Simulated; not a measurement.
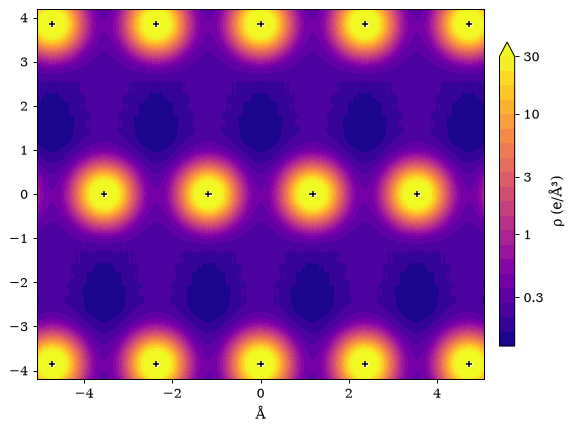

The valence charge density (pseudo) on a plane through atoms (crosses mark nuclei in the plane).

The calculation used an electronic-structure code, DFT PBEsol, scalar-relativistic, plane waves, PAW.

Candidates:
A. F, a = 6.03 Å, b = 3.58 Å, c = 6.79 Å, α = 90.00°, β = 96.65°, γ = 90.00°. Space group C2/c.
B. Cu, a = 2.36 Å, b = 7.70 Å, c = 2.64 Å, α = 90.00°, β = 90.00°, γ = 90.00°. Space group Cmcm; a cell that goes back to a database of computed crystals (as listed there, or changed since), not necessarily the ambient phase; computed without spin polarisation.
C. Br, a = 7.19 Å, b = 4.03 Å, c = 8.53 Å, α = 90.00°, β = 90.10°, γ = 90.00°. Space group C2/c.

### Which candidate gave the map?

Candidate B: Cu on the (001) plane of the conventional cell, which holds Cu. Cu–Cu (2.36 Å): ρ at the midpoint is about 0.36 e/Å³.

Timing: 3 timed runs behind this (inputs of 2 to 4 atoms) took 8.9 to 82 s of wall time each, on one thread of Arm Neoverse V2 or Intel Xeon Platinum 8259CL (Skylake/Cascade Lake). The hosts were shared, and the program was a development build.
